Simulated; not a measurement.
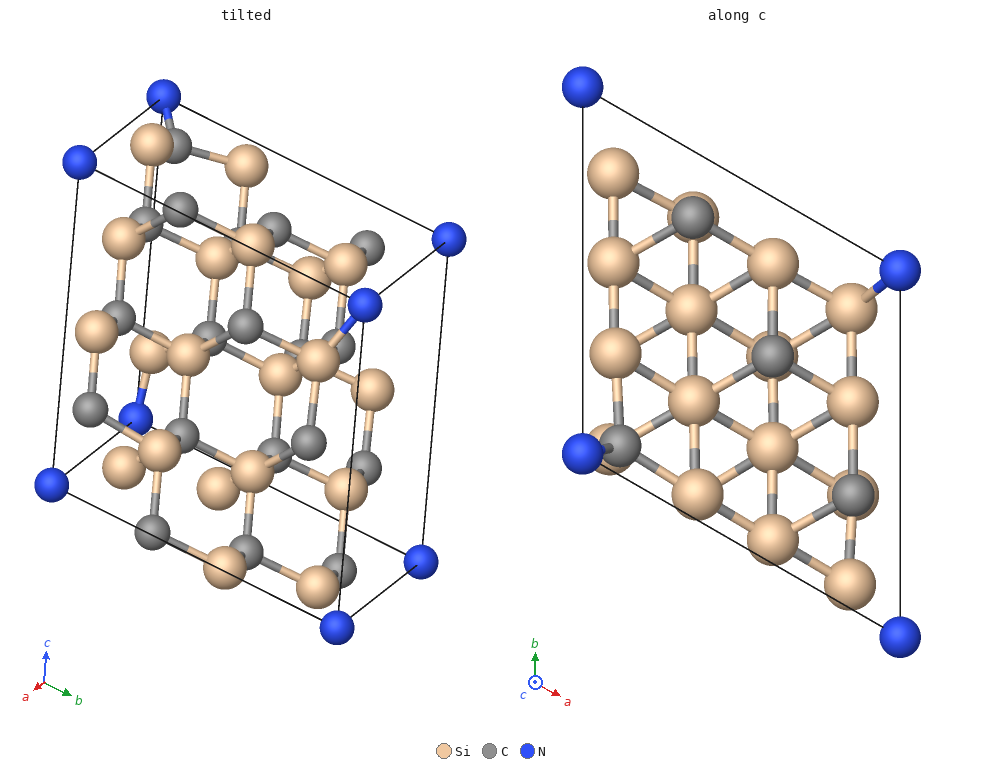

The figure gives a ball-and-stick picture of the atoms, viewed slightly off an axis and along the c axis. One simulation cell is outlined, and atoms on its boundary appear in each equivalent place. Cell: a = 7.586 Å, b = 7.586 Å, c = 7.586 Å, α = 109.47°, β = 109.47°, γ = 109.47°.

State composition, symmetry and coordination.

The structure is one of Si$_{16}$C$_{16}$N. No symmetry beyond translations is left (P1). Counting shared atoms by their share gives 16 Si, 16 C, 1 N, or 33 atoms. The N atoms are each bonded to two Si and one C (about 1.6 to 1.8 Å to Si, 1.4 Å to C). The bonds build a three-dimensional framework.

It derives from a structure listed in the Materials Project, repeated into a supercell with a point defect put in. The atoms were relaxed in a fixed cell with DFT PBE, scalar-relativistic, plane waves, PAW.

Time and hardware: the PBE relaxation behind this (33 atoms in its input) took 1.9 min of wall time on 4 threads of Intel Xeon Platinum 8488C (Sapphire Rapids), with a peak memory of 1.1 GiB. The host was shared, so the time is rough. The program was a development build.
